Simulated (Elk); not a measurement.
The structure in question:

```
Yb N
1.0
     4.78520    0.00000    0.00000
     0.00000    4.78520    0.00000
     0.00000    0.00000    4.78520
Yb N
4 4
Direct
  0.00000 0.00000 0.00000
  0.00000 0.50000 0.50000
  0.50000 0.00000 0.50000
  0.50000 0.50000 0.00000
  0.50000 0.00000 0.00000
  0.50000 0.50000 0.50000
  0.00000 0.00000 0.50000
  0.00000 0.50000 0.00000
```

Q: What would you see if this were drawn?

A: The compound is YbN. The symmetry is that of Fm-3m (No. 225), on a face-centred cubic lattice. Type of structure: rock salt (NaCl type). The cell comprises 4 formula units: 4 Yb, 4 N. Around each Yb lie six N in an octahedral arrangement at 2.39 Å. N is coordinated by six Yb in an octahedral arrangement at 2.39 Å. The bonds build a three-dimensional framework.

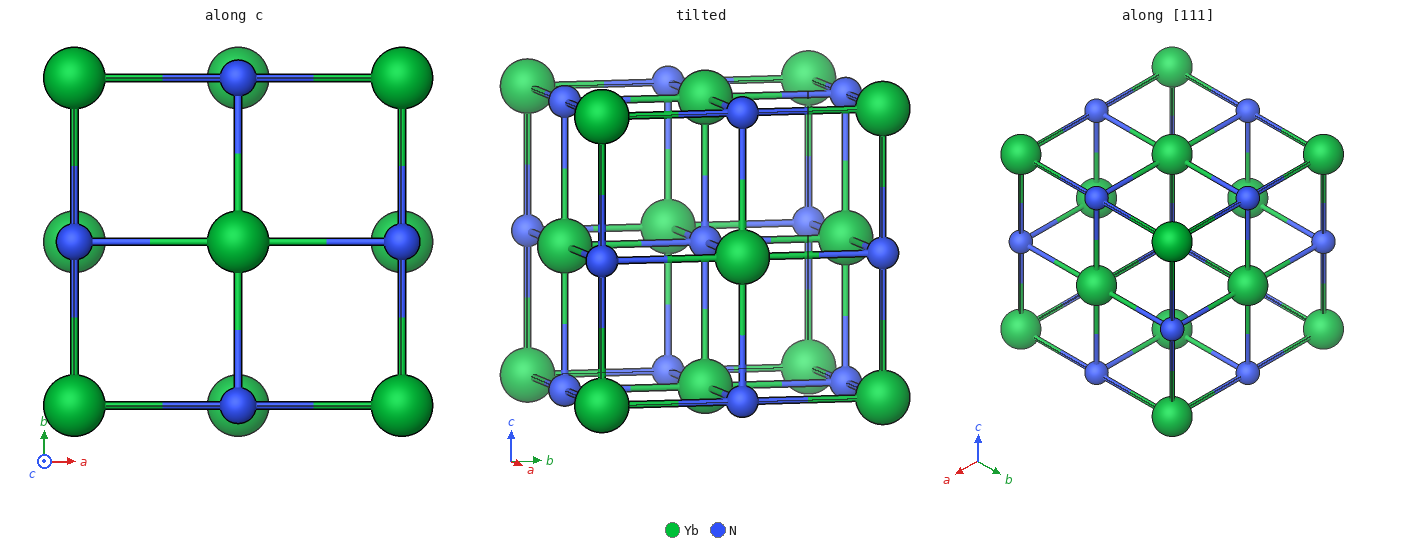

The crystal in a ball-and-stick representation, seen along the c axis, slightly off an axis and along [111]. The wireframe shows the conventional unit cell. Colours: ytterbium green, nitrogen blue.

Provenance: a structure as deposited in the Crystallography Open Database. Earlier steps of the study may have refined or changed the cell and positions. A calculation with Elk used it as input.

Run time: the Elk run behind this (2 atoms in its input) took 80 s (wall time) on one thread (processor not recorded).
